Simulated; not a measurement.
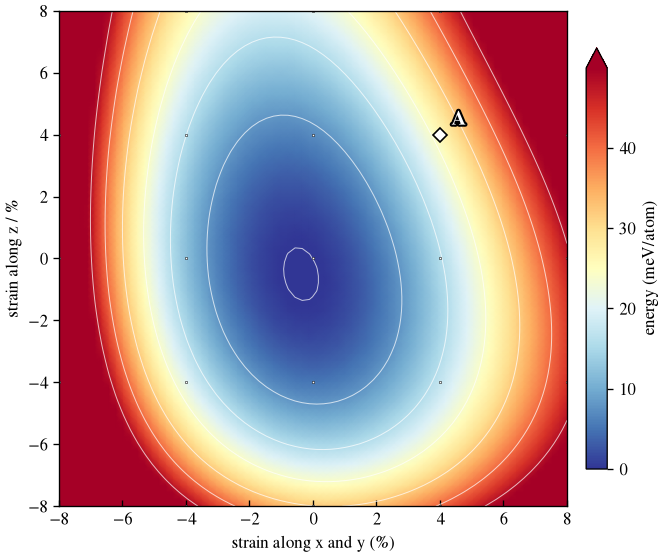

KBr (Fm-3m, No. 225; 2 atoms in the cell). The cell is strained homogeneously, by one strain along x and y and another along z, with fractional coordinates fixed (x, y and z along the cube axes). The first coordinate is: strain along x and y; the second: strain along z. Grid: 5 × 5 points. Points are written as (first, second). All energies are given in meV/atom relative to the lowest grid point. The reference cell is the one listed in the database, not relaxed at this level. Level of theory: DFT PBEsol, scalar-relativistic, plane waves, PAW. Settings: cutoff 420 eV, k-mesh 6×6×6, gaussian smearing 0.05 eV, no spin polarisation.

In the figure: a smooth colour map with a few white contour lines, dots at the grid points, one colour for all values above the top of the scale, the point A. Between grid points the surface is interpolated.

> Is A at rest? If not, where is it pushed?

A, at (4 %, 4 %), is not a stationary point. The computed force is 7.1 meV/atom for each 1 % towards smaller values of strain along x and y and 3.6 meV/atom for each 1 % towards smaller values of strain along z.
